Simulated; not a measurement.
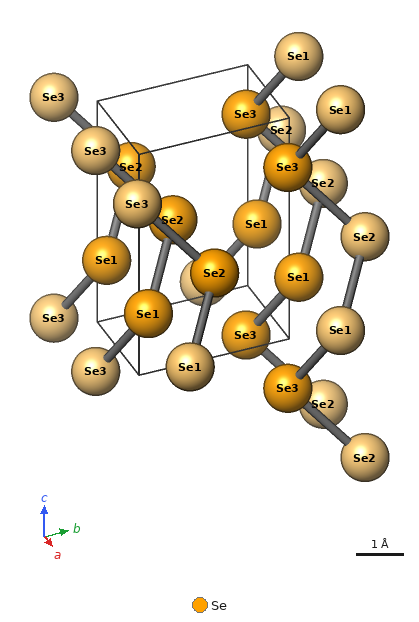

Figure 1. The structure as given in the input (ball-and-stick view of the cell of the calculation, repeated 2 × 1 × 1, seen slightly off an axis; neighbours outside the cell are drawn fainter; atoms are numbered from 1 in the order of the input).

## Band-structure calculation, with input and output: Se (part 1 of 2)

System: Se (3 atoms in the cell).
Method: DFT, PBEsol, PAW with the program's default frozen-core files, scalar-relativistic, no spin polarisation.

The structure derives from an entry of the Crystallography Open Database. It belongs to a series of runs on one base structure; here: PAW files in place of LAPW. Figures and captions count atoms from 1; the log counts them from 0 in places.

Output
```
Engine: dft, aarch64-unknown-linux-gnu
Pseudopotentials: kind: paw
Pseudopotential: Se, paw, valence charge 16, recommended cutoff 420 eV (normal), Se.paw
Functional definition: PBEsol
  exchange = pbesol_x
  correlation = pbesol_c
Crystal: 3 atoms, lattice volume = 81.782 Å³
Basis set: ecut = 420 eV, 1583 PW (Γ), exchange–correlation on 60×60×72 points (8 copies of the dense FFT grid, shifted against one another)
Bands: 29, of which v1, the nominal top of the filled ones, is band 24 counted from 1 (23 counted from 0)
Symmetry: 6 space group operations
Space group: P3121 (ITA 152), of the structure as read, at distance tolerance 4.3e-5 Å
k-points: 27 of 180 (time reversal used)
Non-local potential: Se, projectors of the file, l = 0: 2, l = 1: 2, l = 2: 3, l = 3: 1
PAW form: soft (Blöchl's): semilocal exchange-correlation on the pseudo side does not see the compensation charge
PAW frozen core: Se, regenerated for the run's functional, and the local potential with it (the file was generated under x = pbe(κ = 0.804, μ = 0.2195149727645171), c = pbe(β = 0.06672455060314922))
PAW one-centre angular grid: Se, 590 points (default); XC on 64 Gauss nodes
Initial density: superposition of atomic densities (neutral atoms: chi_scale 0, normalization atom), corrected by the library's trained network
Initial wavefunctions: pseudopotential atomic-orbital guess
Functional: x = pbesol(κ = 0.804, μ = 0.12345679012345678), c = pbesol(β = 0.046)
SCF iter   1: F=—  HF=-16272.549663 eV  |F-HF|=—  |Δ(HF+E_count)|=         —  Δρ=2.19e-3  dr2=2.84e-3  ethr=1.77e-3  ⟨swp⟩=6.1  Hψ=3394  notcnv=0
preconditioner: auto → Resta (q_TF=auto, 2.496 Å⁻¹)  ε∞=3.8  [insulator: Δε(μ)=1.228 eV  Ē_g=10.383 eV  σ=0.030 eV  W_gap=1.00  n_scr=20 (ndim 8)  ℏωp=17.4 eV  f_vac=0.095  D(μ)=0.00/eV (n_scr^D=0)  ε∞_Penn≈3.8]
SCF iter   2: F=—  HF=-16272.549427 eV  |F-HF|=—  |Δ(HF+E_count)|=   2.36e-4  Δρ=1.30e-3  dr2=1.03e-3  ethr=5.93e-6  ⟨swp⟩=3.0  Hψ=1724  notcnv=0  defer=23
SCF iter   3: F=—  HF=-16272.549894 eV  |F-HF|=—  |Δ(HF+E_count)|=   4.67e-4  Δρ=2.46e-4  dr2=6.84e-5  ethr=2.15e-6  ⟨swp⟩=2.0  Hψ=1115  notcnv=0  defer=23
SCF iter   4: F=—  HF=-16272.549961 eV  |F-HF|=—  |Δ(HF+E_count)|=   6.68e-5  Δρ=8.37e-5  dr2=8.37e-6  ethr=1.43e-7  ⟨swp⟩=2.0  Hψ=973  notcnv=0  defer=23
SCF iter   5: F=—  HF=-16272.549973 eV  |F-HF|=—  |Δ(HF+E_count)|=   1.19e-5  Δρ=1.70e-5  dr2=2.61e-7  ethr=1.74e-8  ⟨swp⟩=2.0  Hψ=1003  notcnv=0  defer=23
SCF iter   6: F=-16272.549974 eV  HF=-16272.549974 eV  |F-HF|=9.87e-9  |Δ(HF+E_count)|=   5.66e-7  Δρ=3.66e-6  dr2=8.48e-9  ethr=2.08e-10  ⟨swp⟩=11.0  Hψ=5435  notcnv=0
SCF 1 converged in 6 iterations: F = -16272.549974 eV  dr2 = 8.48e-9
  greatest PAW one-centre occupation: 1.000 electrons in one spin orbital (limit 2), on the Se atom at site 0 (counted from 0), in its partial waves of l = 2
NSCF: frozen V_eff on 113 k-points
SCF converged after 6 iterations
Free energy (F): -16272.549974 eV
Harris-Foulkes:  -16272.549974 eV  (|F-HF|=9.87e-9)
Internal energy: -16272.549974 eV  (E = F + TS)
E sigma→0 (E₀):  -16272.549974 eV
Fermi energy:    7.314330 eV
--- Per-component energies (eV) ---
  E_band       = -1233.253738
  E_kinetic    = 351.609208
  E_local      = -7747.494356  (includes V_loc(G=0)·N_el)
  E_nonlocal   = -1774.073595
  E_hartree    = 3789.458667
  E_xc         = -307.996401
  E_vxc        = -291.531048  (∫ρ·V_xc dr)
  E_paw        = -5605.502327  (= ΣΔE_a)
  E_vpaw       = 649.319226  (= ΣTr[D̂ρ^β])
  E_aug_tail   = -0.001824  (compensation charges beyond the density's cutoff)
  E_ewald      = -4981.574698
  E_core_change = 3.025351  (= ΣΔE_core)
  E_smearing   = -0.000000  (= −TS)
  E_closure    = 0.000000  (closes the sum)
  Σ components = -16272.549974   (vs F -16272.549974, Δ=0.00e0)
--- Forces (eV/Å), atoms counted from 1 ---
  atom   1  Se     0.28552200     0.00000000    -0.00000000
  atom   2  Se    -0.14276100     0.24726931    -0.00000000
  atom   3  Se    -0.14276100    -0.24726931    -0.00000000
  max |Σ_I F_I| component: 1.11e-16 eV/Å
--- Stress (GPa, compression-positive) ---
       -0.303595       0.000000       0.000000
        0.000000      -0.303595      -0.000000
        0.000000      -0.000000       1.121880
  P = ⅓ Tr σ = 0.1716 GPa (1.716 kbar)
--- PAW observables at the nuclei: V_zz in 10²¹ V/m², potentials from the cell's mean, atoms counted from 1 ---
  atom   1  Se V_zz =   -50.760201   η = 0.3367   by run symmetry: allowed
            electrostatic potential = -4707.452285 V   contact ρ = 262420.638977 e/Å³
  atom   2  Se V_zz =   -50.760201   η = 0.3367   by run symmetry: allowed
            electrostatic potential = -4707.452285 V   contact ρ = 262420.638976 e/Å³
  atom   3  Se V_zz =   -50.760201   η = 0.3367   by run symmetry: allowed
            electrostatic potential = -4707.452285 V   contact ρ = 262420.638976 e/Å³
--- Band table (eV; the first three rows and the last of 27) ---
  k-point 0: bands = ["-41.5294", "-41.5294", "-41.4917", "-41.4855", "-41.4855", "-41.4377", "-41.3146", "-41.3096", "-41.3096", "-41.2650", "-41.2650", "-41.2617", "-41.2367", "-41.2103", "-41.2103", "-9.0952", "-4.9695", "-4.9695", "2.9190", "2.9190", "2.9863", "4.7156", "4.7156", "6.3690", "8.6177", "8.6177", "8.8938", "12.7377", "13.1338"]
  k-point 1: bands = ["-41.5412", "-41.5153", "-41.4927", "-41.4896", "-41.4788", "-41.4423", "-41.3144", "-41.3115", "-41.3077", "-41.2662", "-41.2638", "-41.2618", "-41.2345", "-41.2154", "-41.2070", "-8.9052", "-6.2842", "-3.7084", "2.4454", "3.0904", "3.2066", "4.7591", "5.0642", "6.0751", "8.2898", "8.3526", "8.5436", "13.5279", "13.6431"]
  k-point 2: bands = ["-41.5477", "-41.5032", "-41.4960", "-41.4916", "-41.4680", "-41.4541", "-41.3139", "-41.3130", "-41.3066", "-41.2669", "-41.2628", "-41.2622", "-41.2289", "-41.2219", "-41.2053", "-8.3455", "-7.4494", "-2.8481", "1.9751", "3.3068", "3.3722", "5.0114", "5.4681", "5.5603", "7.9029", "8.0484", "8.0592", "13.0173", "13.7232"]
  k-point 26: bands = ["-41.5477", "-41.5028", "-41.4958", "-41.4915", "-41.4681", "-41.4541", "-41.3140", "-41.3130", "-41.3064", "-41.2673", "-41.2627", "-41.2619", "-41.2301", "-41.2226", "-41.2038", "-7.8711", "-7.1061", "-3.9494", "1.0942", "1.5189", "2.1603", "5.3936", "6.1936", "6.6316", "8.1003", "9.4745", "9.6228", "13.2409", "14.5676"]
--- Löwdin populations: 3 sites ---
  site symbol       q [e]
     0     Se     15.9494
     1     Se     15.9494
     2     Se     15.9494
  spilling = 0.003163 (of n_electrons = 48.000000)
--- Bader charges: 3 sites ---
  site symbol  charge [e]  shift [e]
     0     Se      0.0000     0.0000
     1     Se      0.0000     0.0000
     2     Se      0.0000     0.0000
  estimated error of the sums over rays = 2.1e-4 e
```

File bader_charges.tsv
```
# site	symbol	x_ang	y_ang	z_ang	partial_charge_e	electrons	volume_ang3	relative_density_drop	shared_charge_e	partial_wave_shift_e
# quadrature_error_electrons = 2.1e-4
0	Se	0.9841	0.0000	1.6512	-0.00001	34.00001	27.26	-	-0.00001	0.00000
1	Se	-0.4921	0.8523	3.3024	-0.00001	34.00001	27.26	-	-0.00001	0.00000
2	Se	1.6910	2.9289	0.0000	0.00001	33.99999	27.26	-	0.00001	0.00000
```

File dos.tsv
```
# E-E_F[eV]	g_bin_mean(E)[states/eV]	N(E)
# format = dft-dos/2
# fermi_ev = 7.314330
# fermi_mp_grid = 6 6 5
# fermi_mp_shift = 0 0 0
# g_bin_mean(E): the states in a bin one row spacing wide, centred on E, divided by that spacing. States that the method places at a single energy (under output.dos.method: tetrahedron, those of a tetrahedron whose four corners have one energy) are counted whole in the row whose bin holds that energy (on the edge of two bins, in the lower row). The sum of g_bin_mean over a run of rows, times the row spacing, is the number of states from half a spacing under the first of them to half a spacing over the last (a plain sum, not the trapezoid rule).
-14.000000	7.969496e-1	3.282377e1
-13.800000	7.974261e-1	3.298320e1
-13.600000	8.028024e-1	3.314274e1
-13.400000	8.709489e-1	3.331069e1
-13.200000	8.683699e-1	3.348460e1
-13.000000	8.666305e-1	3.365808e1
-12.800000	8.441366e-1	3.383130e1
-12.600000	3.620646e-1	3.396325e1
-12.400000	2.044928e-1	3.400248e1
-12.200000	9.584441e-1	3.411595e1
-12.000000	1.022590e0	3.432089e1
-11.800000	1.023506e0	3.452508e1
-11.600000	1.173562e0	3.474036e1
-11.400000	1.300620e0	3.499064e1
-11.200000	1.883519e0	3.527952e1
-11.000000	1.133570e0	3.562779e1
-10.800000	6.354017e-1	3.579824e1
-10.600000	4.098783e-1	3.589842e1
-10.400000	2.700986e-1	3.596503e1
-10.200000	5.456747e-2	3.599925e1
-10.000000	0.000000e0	3.600000e1
-9.800000	0.000000e0	3.600000e1
-9.600000	0.000000e0	3.600000e1
-9.400000	0.000000e0	3.600000e1
-9.200000	0.000000e0	3.600000e1
-9.000000	0.000000e0	3.600000e1
-8.800000	0.000000e0	3.600000e1
-8.600000	0.000000e0	3.600000e1
-8.400000	0.000000e0	3.600000e1
-8.200000	0.000000e0	3.600000e1
-8.000000	0.000000e0	3.600000e1
-7.800000	0.000000e0	3.600000e1
-7.600000	0.000000e0	3.600000e1
-7.400000	0.000000e0	3.600000e1
-7.200000	0.000000e0	3.600000e1
-7.000000	0.000000e0	3.600000e1
-6.800000	0.000000e0	3.600000e1
-6.600000	0.000000e0	3.600000e1
-6.400000	1.694171e-1	3.600000e1
-6.200000	1.601829e0	3.621260e1
-6.000000	1.570726e0	3.650805e1
-5.800000	2.518863e0	3.686090e1
-5.600000	4.044051e0	3.753109e1
-5.400000	4.061454e0	3.841609e1
-5.200000	2.702094e0	3.910674e1
-5.000000	1.660247e0	3.951029e1
-4.800000	1.583266e0	3.982072e1
-4.600000	1.694508e0	4.015256e1
-4.400000	1.575025e0	4.047782e1
-4.200000	2.292576e0	4.080829e1
-4.000000	4.213652e0	4.163905e1
-3.800000	2.490863e-1	4.197033e1
-3.600000	6.067841e-2	4.199618e1
-3.400000	1.708876e-1	4.200122e1
-3.200000	1.363430e0	4.217502e1
-3.000000	1.387867e0	4.244096e1
-2.800000	1.554849e0	4.273186e1
-2.600000	2.300786e0	4.307834e1
-2.400000	3.693636e0	4.363448e1
-2.200000	4.606187e0	4.464884e1
-2.000000	2.810248e0	4.530949e1
-1.800000	1.705383e0	4.575940e1
-1.600000	2.047667e0	4.611684e1
-1.400000	3.356791e0	4.662986e1
-1.200000	2.605961e0	4.732523e1
-1.000000	1.267319e0	4.765543e1
-0.800000	1.023680e0	4.788991e1
-0.600000	1.078344e-1	4.800000e1
-0.400000	0.000000e0	4.800000e1
-0.200000	0.000000e0	4.800000e1
0.000000	0.000000e0	4.800000e1
0.200000	0.000000e0	4.800000e1
0.400000	0.000000e0	4.800000e1
0.600000	2.630698e-2	4.800005e1
0.800000	6.014248e-1	4.802518e1
1.000000	3.263305e0	4.843609e1
1.200000	3.963498e0	4.916064e1
1.400000	3.450089e0	4.996343e1
1.600000	2.607437e0	5.052732e1
1.800000	2.936506e0	5.106091e1
2.000000	3.720514e0	5.172507e1
2.200000	2.397209e0	5.236555e1
2.400000	2.526766e0	5.283144e1
2.600000	1.664605e0	5.329760e1
2.800000	1.206248e0	5.355511e1
3.000000	1.102023e0	5.378618e1
3.200000	4.670200e-1	5.396365e1
3.400000	6.641479e-2	5.399702e1
3.600000	6.337077e-4	5.400000e1
3.800000	0.000000e0	5.400000e1
4.000000	0.000000e0	5.400000e1
4.200000	0.000000e0	5.400000e1
4.400000	0.000000e0	5.400000e1
4.600000	6.444346e-3	5.400000e1
4.800000	1.438232e-1	5.400924e1
5.000000	8.386461e-1	5.408071e1
5.200000	1.842385e0	5.437454e1
5.400000	2.386978e0	5.478428e1
5.600000	4.101687e0	5.533716e1
5.800000	1.092083e0	5.599920e1
6.000000	8.959890e-1	5.616273e1
6.200000	1.498155e0	5.638649e1
6.400000	2.301762e0	5.682438e1
6.600000	1.630846e0	5.719499e1
6.800000	1.274009e0	5.748161e1
7.000000	1.040141e0	5.771226e1
7.200000	9.470518e-1	5.793977e1
7.400000	0.000000e0	5.800000e1
7.600000	0.000000e0	5.800000e1
7.800000	0.000000e0	5.800000e1
8.000000	0.000000e0	5.800000e1
```

File populations.tsv
```
# site	symbol	l	j	q
# orbitals = lowdin
# n_electrons = 48.000000
# spilling = 0.003163
0	Se	0_4S	-	1.907988
0	Se	1_4P	-	4.041643
0	Se	2_3D	-	9.999766
1	Se	0_4S	-	1.907988
1	Se	1_4P	-	4.041643
1	Se	2_3D	-	9.999766
2	Se	0_4S	-	1.907988
2	Se	1_4P	-	4.041643
2	Se	2_3D	-	9.999766
```

Timing: the run behind this (3 atoms in its input) took 51 s of wall time on one thread of Arm Neoverse V1, with a peak memory of 0.41 GiB. Command: `dft run input.yaml --threads 1 --pin off --max-ram 6144MiB --backend cpu --events-out ev --progress --plain --runs-dir out`. The host was shared, so the time is rough. The program was a development build.
